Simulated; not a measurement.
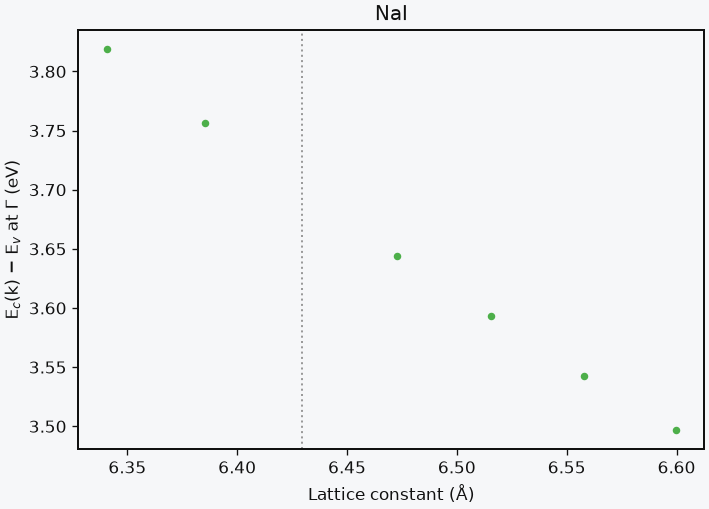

Lowest conduction level at Γ, counted from the valence-band top at Γ. One run is left out (dotted line).

System: rocksalt NaI, space group Fm-3m, 2 atoms in the primitive cell. The cell is scaled uniformly. Computed with an electronic-structure code: PBE, built-in PAW, no spin polarisation, no spin-orbit coupling, 7×7×7 k mesh, 420 eV cutoff, Fermi-Dirac smearing of 0.05 eV.

| cell | Γ (eV) | pressure (GPa) |
| --- | --- | --- |
| a = 6.341 Å | 3.82 | 1.6 |
| a = 6.385 Å | 3.76 | 1.2 |
| a = 6.473 Å | 3.64 | 0.4 |
| a = 6.516 Å | 3.59 | 0.1 |
| a = 6.558 Å | 3.54 | −0.2 |
| a = 6.600 Å | 3.50 | −0.5 |

### What does the missing run, at a = 6.429 Å, give?

A fit through the other points against the logarithm of the volume gives 3.70 eV at Γ (a straight line). The run itself gives 3.70 eV, within 0.01 eV of the estimate.

### What is the deformation potential dE/d ln V?

A straight line against ln V has a slope of −2.7 eV at Γ.

Spin-orbit coupling is left out, which matters for I. LDA, GGA and most meta-GGA functionals understate gaps. A mesh with an odd division misses points of the zone boundary, where a smaller gap can lie.

Timing: 7 timed runs behind this (PBE single point; inputs of 2 atoms) took 1.4 to 1.9 s of wall time each (median 1.7 s), on one thread of Intel Xeon at 2.3 GHz. Launch command: `dft run input.yaml --threads 1 --pin off --max-ram 3584MiB --backend cpu --events-out ev --progress --plain --runs-dir out`. The hosts were shared, and the program was a development build.
